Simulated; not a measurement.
A periodic structure is given below.

```
CELL_PARAMETERS angstrom
3.83484 0.00000 0.00000
0.00000 3.83484 0.00000
0.00000 0.00000 3.83484
ATOMIC_POSITIONS crystal
Pt 0.00000 0.00000 0.00000
Pt 0.00000 0.50000 0.50000
Pt 0.50000 0.00000 0.50000
Pt 0.50000 0.50000 0.00000
```

**Characterise the structure given above.**

The element is platinum. The space group is Fm-3m (No. 225); the lattice is face-centred cubic. Type of structure: face-centred cubic (Cu type). The cell holds four atoms. The coordination shell of Pt holds twelve Pt in a cuboctahedral arrangement at 2.71 Å. The bonds build a three-dimensional framework.

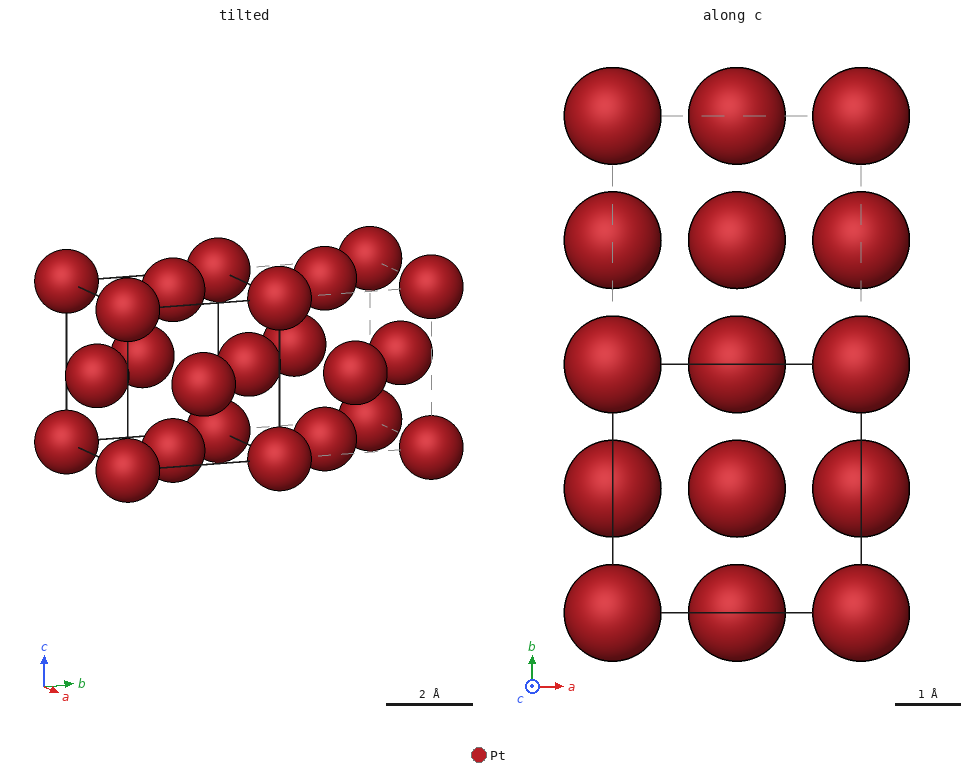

Spheres-only representation of a periodic structure, projected slightly off an axis and along the c axis. Shown are 1×2×1 repeats of the conventional unit cell, one of them outlined in solid lines. Colours: platinum red.

Starting structure: a measured structure from the Crystallography Open Database. It was relaxed with DFT PBE, scalar-relativistic, plane waves, PAW under a constraint or pressure on the cell, so some stress remains.

At this level of theory the cell isn't at rest (compressed, at 35 GPa), so its distances can differ from those at equilibrium, the more so the softer the solid.

Run time: the PBE cell relaxation behind this took 15 s (wall time) on one thread of Intel Xeon Platinum 8488C (Sapphire Rapids), with a peak memory of 0.41 GiB. Launch command: `dft run input.yaml --threads 1 --pin off --max-ram 3072MiB --backend cpu --events-out ev --progress --plain --runs-dir out`. The host was shared, so the time is rough. The program was a development build.
